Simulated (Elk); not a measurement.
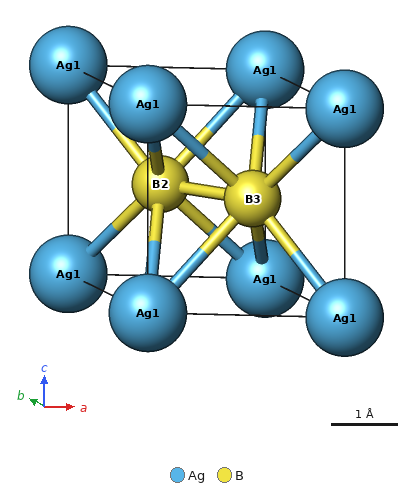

Fig. 1: The structure as given in the input (ball-and-stick view of the cell of the calculation, seen slightly off an axis; atoms are numbered from 1 in the order of the input).

## Run report: AgB$_{2}$, density-of-states calculation

AgB$_{2}$ (P6/mmm, 3 atoms in the cell), computed with DFT, PBEsol, all-electron APW+lo, core hole, Dirac cores, scalar-relativistic bands, no spin polarisation (Elk 11.2.3 (patched build)).

The structure derives from an entry of the Crystallography Open Database. It belongs to a series of runs on one base structure; here: hole of 1 electron in 3d5/2 of atom 1 (Ag).

Input file (elk.in)
```
tasks
  0
  10

xctype
  22

rgkmax
  7.0

gmaxvr
  12.0

lmaxapw
  8

lmaxo
  6

lmaxi
  3

nrmtscf
  1.5

nempty
  10

epspot
  1e-06

epsengy
  1e-05

maxscl
  120

lradstp
  4

swidth
  0.003

sppath
  './'

avec
  5.66917837388 0.00000000000 0.00000000000
  -2.83458918694 4.90965249045 0.00000000000
  0.00000000000 0.00000000000 6.12271264379

atoms
  2
  'Ag_h1.in'
  1
  0.000000000000 0.000000000000 0.000000000000   0.000 0.000 0.000
  'B.in'
  2
  0.333333333000 0.666666667000 0.500000000000   0.000 0.000 0.000
  0.666666667000 0.333333333000 0.500000000000   0.000 0.000 0.000

ngridk
  10 10 8

wplot
  150 100 1
  -0.45 0.75
```

Species file B.in
```
 'B'                                        : spsymb
 'boron'                                    : spname
  -5.00000                                  : spzn
   19707.24742                              : spmass
  0.894427E-06    1.5500    45.4840    300    : rminsp, rmt, rmaxsp, nrmt
   3                                        : nstsp
   1   0   1   2.00000  T                   : nsp, lsp, ksp, occsp, spcore
   2   0   1   2.00000  F
   2   1   1   1.00000  F
   1                                        : apword
    0.1500   0  F                           : apwe0, apwdm, apwve
   0                                        : nlx
   2                                        : nlorb
   0   2                                    : lorbl, lorbord
    0.1500   0  F                           : lorbe0, lorbdm, lorbve
    0.1500   1  F
   1   2                                    : lorbl, lorbord
    0.1500   0  F                           : lorbe0, lorbdm, lorbve
    0.1500   1  F
```

Run on 1 thread of Intel Xeon (Sapphire Rapids), 64 GiB of memory available, shared host.

Command:
```bash
OMP_NUM_THREADS=1 elk
```

Standard output
```
┌─────────────────────────────────┐
│ Elk code version 11.2.3 started │
└─────────────────────────────────┘

Info(readinput): the functional depends on the density's gradient
 twice the muffin-tin radial points are taken where nrmtscf is not given

┌──────────────────┐
│ Current task : 0 │
└──────────────────┘

Warning(gndstate): core states of species 2 leak from the muffin-tin :   0.4086968248E-03

┌───────────────────┐
│ Current task : 10 │
└───────────────────┘

Info(writedos):
 Total density of states written to TDOS.OUT

 Partial density of states written to PDOS_Sss_Aaaaa.OUT
 for all species and atoms

 Spin-quantisation axis :    0.000000000       0.000000000       1.000000000

 Eigenvalues of a random matrix symmetrised with the site
 symmetries in the Yₗₘ basis written to ELMIREP.OUT for all
 species and atoms. Degenerate eigenvalues correspond to
 irreducible representations of each site symmetry group

 Interstitial density of states written to IDOS.OUT

 Fermi energy is at zero in plots

 DOS units are states/Hartree/unit cell

┌──────────────────┐
│ Elk code stopped │
└──────────────────┘
```

INFO.OUT (set-up, first and last loops)
```
┌─────────────────────────┐
│ Elk code version 11.2.3 │
└─────────────────────────┘

All units are atomic (Hartree, Bohr, etc.)

┌─────────────────────────────────────────────────┐
│ Ground-state run starting from atomic densities │
└─────────────────────────────────────────────────┘

Lattice vectors :
   5.669178374       0.000000000       0.000000000
  -2.834589187       4.909652490       0.000000000
   0.000000000       0.000000000       6.122712644

Reciprocal lattice vectors :
   1.108306159      0.6398808591      -0.000000000
   0.000000000       1.279761718       0.000000000
   0.000000000      -0.000000000       1.026209406

Unit cell volume      :    170.4177207
Brillouin zone volume :    1.455542372

Muffin-tin inner radius fraction :   0.1000000000E-01

Nuclei treated as point charges

Species : 1 (Ag_h1)
 parameters loaded from : Ag_h1.in
 name : silver
 nuclear charge    :   -47.00000000
 electronic charge :    47.00000000
 atomic mass :    196631.6998
 muffin-tin radius :    2.240000000
 number of radial points in muffin-tin :    897
 inner part over the whole radius :   0.9604374586E-02
 number on inner part of muffin-tin    :    641
 approximate nuclear radius :   0.8648227117E-04
 number of mesh points to nuclear radius :    337
 atomic positions (lattice), magnetic fields (Cartesian) :
  1 :   0.00000000  0.00000000  0.00000000    0.00000000  0.00000000  0.00000000

Species : 2 (B)
 parameters loaded from : B.in
 name : boron
 nuclear charge    :   -5.000000000
 electronic charge :    5.000000000
 atomic mass :    19707.24742
 muffin-tin radius :    1.550000000
 number of radial points in muffin-tin :    449
 inner part over the whole radius :   0.9893514790E-02
 number on inner part of muffin-tin    :    309
 approximate nuclear radius :   0.4534157419E-04
 number of mesh points to nuclear radius :    132
 atomic positions (lattice), magnetic fields (Cartesian) :
  1 :   0.33333333 -0.33333333  0.50000000    0.00000000  0.00000000  0.00000000
  2 :  -0.33333333  0.33333333  0.50000000    0.00000000  0.00000000  0.00000000

Total number of atoms per unit cell :    3
Total muffin-tin volume :    78.27665141
 ratio of muffin-tin to unit cell volume :   0.4593222528

Spin treatment :
 spin-unpolarised

Number of Bravais lattice symmetries :   24
Number of crystal symmetries         :   24
Crystal has inversion symmetry
Real symmetric eigensolver will be used

k-point grid :     10    10     8
k-point offset :    0.000000000       0.000000000       0.000000000
k-point set is reduced with full crystal symmetry group
Total number of k-points :       70

Muffin-tin radius times maximum |G+k| :    7.000000000
 using average radius
Maximum |G+k| for APW functions       :    3.932584270
Maximum (1/2)|G+k|²                   :    7.732609519
Maximum |G| for potential and density :    12.00000000
Constant for pseudocharge density :    7
 order of it for each species :   14  14
 order of it for pair densities of each species (exact exchange by exxq0 0: 14) :   14   6
Radial integration step length :    4

G-vector grid sizes :     24    24    24
Number of G-vectors :     4931

Maximum angular momentum used for
 APW functions            :    8
 outer part of muffin-tin :    6
 inner part of muffin-tin :    3

Total nuclear charge    :   -57.00000000
Total core charge       :    31.00000000
Total valence charge    :    26.00000000
Total excess charge     :    0.000000000
Total electronic charge :    57.00000000

Effective Wigner radius, rₛ :   0.8936835470

Number of empty states         :     30
Total number of valence states :     44
Total number of core states    :     32

Third-order local-orbitals added for an l without core states : T
Total number of local-orbitals :     32

Exchange-correlation functional :     22     0     0
 PBEsol, Phys. Rev. Lett. 100, 136406 (2008)
 gradient requirement :    1
 generalised gradient approximation (GGA)

Smearing type :    3
 Fermi-Dirac
Smearing width :   0.3000000000E-02
Effective electronic temperature (K) :    947.3250744

Mixing type :    3
 Broyden mixing, J. Phys. A: Math. Gen. 17, L317 (1984)

Kohn-Sham potential initialised from atomic data

┌──────────────────────────────┐
│ Self-consistent loop started │
└──────────────────────────────┘

┌─────────────────┐
│ Loop number : 1 │
└─────────────────┘

Energies :
 Fermi                       :     0.36142167548501
 sum of occupied eigenvalues :     -3216.8006230102
 electron kinetic            :      5590.5825997986
 core electron kinetic       :      5371.5457086644
 Coulomb                     :     -10788.584306516
 Coulomb potential           :     -8617.2933667240
 nuclear-nuclear             :     -642.86606192739
 electron-nuclear            :     -11689.545271731
 Hartree                     :      1543.8270271430
 Madelung                    :     -6479.9376231537
 xc potential                :     -190.08985608488
 exchange                    :     -150.07293657551
 correlation                 :     -3.2585965508396
 electron entropic           :    -0.29798846702084E-03
 total energy                :     -5351.3335378318

Charges :
 core                        :    31.00000000
 valence                     :    26.00000000
 interstitial                :    4.845603525
 muffin-tins (core leakage)
  species : 1 (Ag_h1)
   atom 1                    :    44.58285131     ( -0.1048733207E-05)
  species : 2 (B)
   atom 1                    :    3.785772582     (  0.4026513486E-03)
   atom 2                    :    3.785772582     (  0.4026513486E-03)
 total in muffin-tins        :    52.15439647
 total calculated charge     :    56.99912973
 total charge                :    57.00000000
 error                       :   0.8702669672E-03

┌─────────────────┐
│ Loop number : 2 │
└─────────────────┘

Energies :
 Fermi                       :     0.36243002244831
 sum of occupied eigenvalues :     -3216.8929063710
 electron kinetic            :      5588.7252728390
 core electron kinetic       :      5370.0482677693
 Coulomb                     :     -10788.812242413
 Coulomb potential           :     -8617.0942193722
 nuclear-nuclear             :     -642.86606192739
 electron-nuclear            :     -11690.203799277
 Hartree                     :      1544.2576187911
 Madelung                    :     -6480.2651327273
 xc potential                :     -188.52395983772
 exchange                    :     -150.08614088770
 correlation                 :     -3.2588651144389
 electron entropic           :    -0.29341265247961E-03
 total energy                :     -5353.4322689892

Charges :
 core                        :    31.00000000
 valence                     :    26.00000000
 interstitial                :    4.842086437
 muffin-tins (core leakage)
  species : 1 (Ag_h1)
   atom 1                    :    44.59546278     ( -0.1048778305E-05)
  species : 2 (B)
   atom 1                    :    3.781225389     (  0.4028998308E-03)
   atom 2                    :    3.781225389     (  0.4028998308E-03)
 total in muffin-tins        :    52.15791356
 total calculated charge     :    56.99913299
 total charge                :    57.00000000
 error                       :   0.8670098307E-03

RMS change in Kohn-Sham potential (target) :    4.053047705     (  0.1000000000E-05)
Absolute change in total energy (target)   :    2.098731157     (  0.1000000000E-04)

[... loops left out ...]

┌──────────────────┐
│ Loop number : 17 │
└──────────────────┘

Energies :
 Fermi                       :     0.49440819425048
 sum of occupied eigenvalues :     -3214.0502723056
 electron kinetic            :      5597.4955474908
 core electron kinetic       :      5371.5087237764
 Coulomb                     :     -10794.482304942
 Coulomb potential           :     -8609.6822531686
 nuclear-nuclear             :     -642.86606192739
 electron-nuclear            :     -11709.073518164
 Hartree                     :      1557.4572751488
 Madelung                    :     -6489.6411783581
 xc potential                :     -201.86356662785
 exchange                    :     -150.42486364337
 correlation                 :     -3.2712548581347
 electron entropic           :    -0.30014318988508E-03
 total energy                :     -5350.6831760963

Charges :
 core                        :    31.00000000
 valence                     :    26.00000000
 interstitial                :    4.819130370
 muffin-tins (core leakage)
  species : 1 (Ag_h1)
   atom 1                    :    45.06102539     ( -0.1049592889E-05)
  species : 2 (B)
   atom 1                    :    3.559922122     (  0.4086968277E-03)
   atom 2                    :    3.559922122     (  0.4086968277E-03)
 total in muffin-tins        :    52.18086963
 total calculated charge     :    56.99923430
 total charge                :    57.00000000
 error                       :   0.7657029224E-03

RMS change in Kohn-Sham potential (target) :   0.5432851583E-07 (  0.1000000000E-05)
Absolute change in total energy (target)   :   0.3798832040E-05 (  0.1000000000E-04)

Convergence targets achieved

┌──────────────────┐
│ Loop number : 18 │
└──────────────────┘

Energies :
 Fermi                       :     0.49440819413049
 sum of occupied eigenvalues :     -3214.0502724020
 electron kinetic            :      5597.4955475678
 core electron kinetic       :      5371.5087240839
 Coulomb                     :     -10794.482305152
 Coulomb potential           :     -8609.6822533675
 nuclear-nuclear             :     -642.86606192739
 electron-nuclear            :     -11709.073518388
 Hartree                     :      1557.4572751631
 Madelung                    :     -6489.6411784683
 xc potential                :     -201.86356660232
 exchange                    :     -150.42486364692
 correlation                 :     -3.2712548580249
 electron entropic           :    -0.30014319379470E-03
 total energy                :     -5350.6831762324

Charges :
 core                        :    31.00000000
 valence                     :    26.00000000
 interstitial                :    4.819130364
 muffin-tins (core leakage)
  species : 1 (Ag_h1)
   atom 1                    :    45.06102539     ( -0.1049591717E-05)
  species : 2 (B)
   atom 1                    :    3.559922122     (  0.4086968248E-03)
   atom 2                    :    3.559922122     (  0.4086968248E-03)
 total in muffin-tins        :    52.18086964
 total calculated charge     :    56.99923430
 total charge                :    57.00000000
 error                       :   0.7657028595E-03

┌──────────────────────────────┐
│ Self-consistent loop stopped │
└──────────────────────────────┘

Warning : core states of species 2 leak from the muffin-tin :   0.4086968248E-03

Wrote STATE.OUT
```

File LINENGY.OUT
```
Species : 1 (Ag_h1), atom : 1
 APW functions :
  l = 0, energy derivative = 0 :   0.1500000000
  l = 1, energy derivative = 0 :   0.1500000000
  l = 2, energy derivative = 0 :   0.1500000000
  l = 3, energy derivative = 0 :   0.1500000000
  l = 4, energy derivative = 0 :   0.1500000000
  l = 5, energy derivative = 0 :   0.1500000000
  l = 6, energy derivative = 0 :   0.1500000000
  l = 7, energy derivative = 0 :   0.1500000000
  l = 8, energy derivative = 0 :   0.1500000000
 local-orbital functions :
  l.o. = 1, l = 0, energy derivative = 0 :   0.1500000000
  l.o. = 1, l = 0, energy derivative = 1 :   0.1500000000
  l.o. = 2, l = 1, energy derivative = 0 :   0.1500000000
  l.o. = 2, l = 1, energy derivative = 1 :   0.1500000000
  l.o. = 3, l = 2, energy derivative = 0 :   0.1500000000
  l.o. = 3, l = 2, energy derivative = 1 :   0.1500000000
  l.o. = 4, l = 0, energy derivative = 0 :   0.1500000000
  l.o. = 4, l = 0, energy derivative = 0 :   -3.188597052
  l.o. = 5, l = 1, energy derivative = 0 :   0.1500000000
  l.o. = 5, l = 1, energy derivative = 0 :   -1.816190847
  l.o. = 6, l = 2, energy derivative = 0 :   0.1500000000
  l.o. = 6, l = 2, energy derivative = 0 :   0.1725641674

Species : 2 (B), atom : 1
 APW functions :
  l = 0, energy derivative = 0 :   0.1500000000
  l = 1, energy derivative = 0 :   0.1500000000
  l = 2, energy derivative = 0 :   0.1500000000
  l = 3, energy derivative = 0 :   0.1500000000
  l = 4, energy derivative = 0 :   0.1500000000
  l = 5, energy derivative = 0 :   0.1500000000
  l = 6, energy derivative = 0 :   0.1500000000
  l = 7, energy derivative = 0 :   0.1500000000
  l = 8, energy derivative = 0 :   0.1500000000
 local-orbital functions :
  l.o. = 1, l = 0, energy derivative = 0 :   0.1500000000
  l.o. = 1, l = 0, energy derivative = 1 :   0.1500000000
  l.o. = 2, l = 1, energy derivative = 0 :   0.1500000000
  l.o. = 2, l = 1, energy derivative = 1 :   0.1500000000
  l.o. = 3, l = 1, energy derivative = 0 :   0.1500000000
  l.o. = 3, l = 1, energy derivative = 1 :   0.1500000000
  l.o. = 3, l = 1, energy derivative = 2 :   0.1500000000

Species : 2 (B), atom : 2
 APW functions :
  l = 0, energy derivative = 0 :   0.1500000000
  l = 1, energy derivative = 0 :   0.1500000000
  l = 2, energy derivative = 0 :   0.1500000000
  l = 3, energy derivative = 0 :   0.1500000000
  l = 4, energy derivative = 0 :   0.1500000000
  l = 5, energy derivative = 0 :   0.1500000000
  l = 6, energy derivative = 0 :   0.1500000000
  l = 7, energy derivative = 0 :   0.1500000000
  l = 8, energy derivative = 0 :   0.1500000000
 local-orbital functions :
  l.o. = 1, l = 0, energy derivative = 0 :   0.1500000000
  l.o. = 1, l = 0, energy derivative = 1 :   0.1500000000
  l.o. = 2, l = 1, energy derivative = 0 :   0.1500000000
  l.o. = 2, l = 1, energy derivative = 1 :   0.1500000000
  l.o. = 3, l = 1, energy derivative = 0 :   0.1500000000
  l.o. = 3, l = 1, energy derivative = 1 :   0.1500000000
  l.o. = 3, l = 1, energy derivative = 2 :   0.1500000000
```

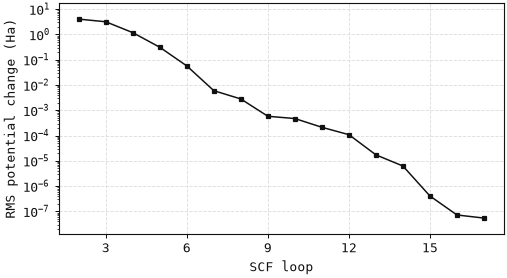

Fig. 2: Convergence of the self-consistent field: RMS potential change against the SCF loop. The residual falls at every step.

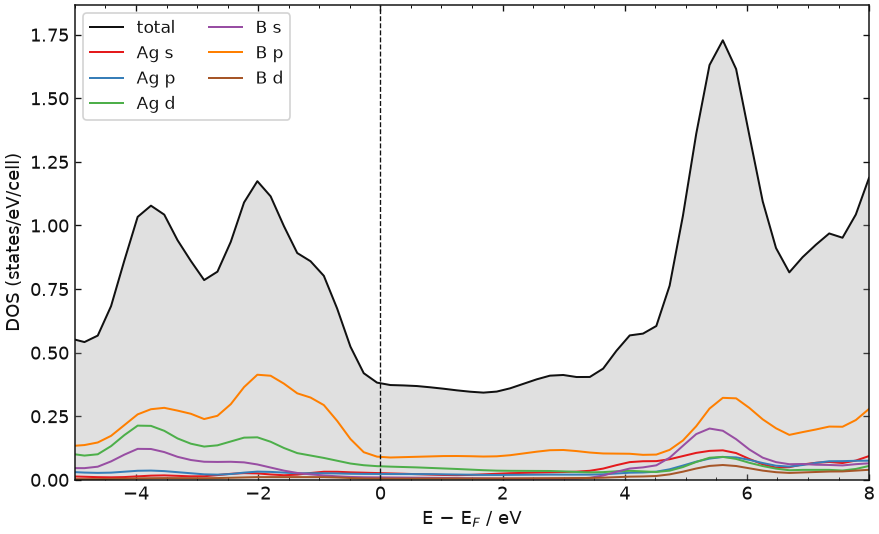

Fig. 3: Density of states (resolved by atom and angular momentum inside the muffin-tin spheres), with energies from the Fermi level.

Summary

```tsv
quantity	value
outcome	converged
space group (tolerance 0.01 Å)	P6/mmm (191)
total energy	−5350.683176 hartree
Fermi energy	0.494408 hartree
wall time	44 s
peak memory	0.07 GiB
```

The program warns: core states of species 2 leak from the muffin-tin.
